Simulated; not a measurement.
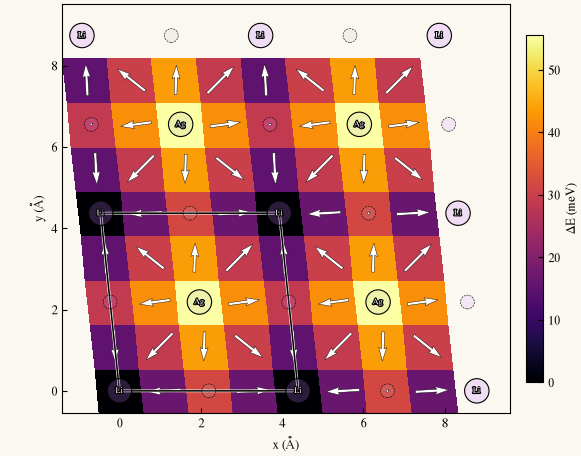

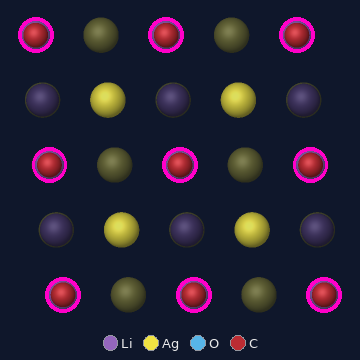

Energy landscape of CO on a LiAg(110) slab cut from the I4_1/amd phase, its upper half relaxed before the scan (8 atoms of substrate and one adsorbate in a 1 × 1 cell). 
- CO (O end down) is moved over the surface cell at a fixed height above a rigid substrate; the origin of the map has the adsorbate above Li7; the height is held at 3.20 Å.
- Places are given modulo a cell vector. The map is drawn in real space over the plane of the surface.
- The scan uses a 4 × 4 grid; 10 points were computed and 6 follow by symmetry.
- Energies are in meV, from the lowest grid point.
- With one adsorbate in each 1 × 1 cell, its nearest image is 4.4 Å away, so neighbouring adsorbates interact. At a fixed height the lowest place need not be the adsorption site. The runs have no spin polarisation; a magnetic state may lie lower.
- Computed with an electronic-structure code, DFT PBE+D3(BJ), scalar-relativistic, plane waves, PAW. Settings: cutoff 420 eV, k-mesh 6×6×1, gaussian smearing 0.1 eV, no spin polarisation.

The picture shows one coloured cell a grid point, arrows along the force (downhill), their lengths compressed, labelled circles for the atoms of the top layer and small ones for the second layer, the outline of one cell of the 2 × 2 shown. The second picture is the structure at the lowest point; rings mark the moved atoms.

Q: Summarise what can be read from the map.

A: The lowest grid point is at the top site over a surface Li atom, (0/4, 0/4) of the cell vectors. The highest grid point, the top site over a surface Ag atom, (2/4, 2/4) of the cell vectors, lies 55.7 meV above the lowest.

Each point was launched as `dft run input.yaml --threads 1 --pin off --max-ram 3072MiB --backend cpu --events-out ev --progress --plain --runs-dir out`. The whole map (10 points run) took 9.1 min on 1 thread of Arm Neoverse V1 (shared host).
